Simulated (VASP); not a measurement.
# Optical-spectrum calculation of CoSi (part 5 of 5)

Continued. System: CoSi (P2₁3, 8 atoms in the cell). Method: Kohn-Sham DFT of a periodic cell, PBE, VASP PAW PBE potentials, recommended, spin-polarised (VASP 6.6.1); cutoff 520 eV, 5×5×5 k-mesh, Gaussian smearing of 0.02 eV, collinear spins. The structure derives from an entry of the Crystallography Open Database.

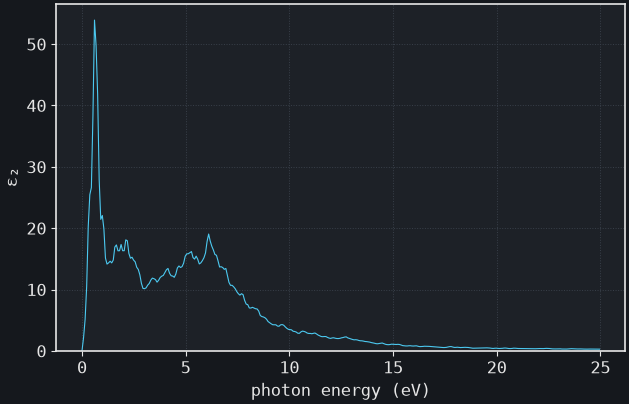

Fig. 1: Imaginary part of the dielectric function (first component that the program prints). The highest peak, 53.9, lies at 0.60 eV.

The run was set up as follows.

**INCAR**
```
ALGO     = Fast           # electronic algorithm
CSHIFT   = 0.1          
EDIFF    = 1E-6           # SCF threshold, eV
ENCUT    = 520            # plane-wave cutoff, eV
GGA      = PE             # functional
ISIF     = 2              # what is computed and relaxed
ISMEAR   = 0              # smearing method
ISPIN    = 2              # spin polarisation
LASPH    = T              # aspherical terms in the spheres
LCHARG   = F              # write CHGCAR
LMAXMIX  = 4              # l up to which the mixer works
LOPTICS  = T              # frequency-dependent dielectric function
LORBIT   = 11             # projections on sites
LREAL    = F              # projectors in reciprocal space
LWAVE    = F              # write WAVECAR
MAGMOM   = 2 2 2 2 0 0 0 0 # initial moments
NBANDS   = 74             # bands
NEDOS    = 2000           # points of the DOS
NELM     = 120            # most SCF steps
PREC     = Accurate       # precision mode
SIGMA    = 0.02           # smearing width, eV
```

**KPOINTS**
```
k-points
0
Gamma
  5 5 5
```

**POSCAR**
```
CoSi
1.0
    4.4380000000      0.0000000000      0.0000000000
    0.0000000000      4.4380000000      0.0000000000
    0.0000000000      0.0000000000      4.4380000000
Co Si
4 4
Direct
    0.8600000000      0.6400000000      0.3600000000
    0.6400000000      0.3600000000      0.8600000000
    0.3600000000      0.8600000000      0.6400000000
    0.1400000000      0.1400000000      0.1400000000
    0.1570000000      0.3430000000      0.6570000000
    0.3430000000      0.6570000000      0.1570000000
    0.6570000000      0.1570000000      0.3430000000
    0.8430000000      0.8430000000      0.8430000000
```

Launch command:
```bash
cat potpaw_PBE.64/Co/POTCAR potpaw_PBE.64/Si/POTCAR > POTCAR
mpirun -np 1 vasp_std > vasp.out
```

**Results in brief**

```tsv
quantity	value
outcome	converged
space group (tolerance 0.01 Å)	P2₁3 (198)
electrons treated	52
free energy	−54.7250 eV
Fermi energy of the self-consistent step	12.047 eV
gap on the k-point mesh	none (metallic)
net moment of the cell	0.00 μB
pressure	−0.40 GPa
largest force (length of the vector)	0.273 eV/Å
hardware	1 thread of Intel Xeon (Sapphire Rapids), 64 GiB of memory available, shared host
wall time	2 min
peak memory	0.38 GiB
```
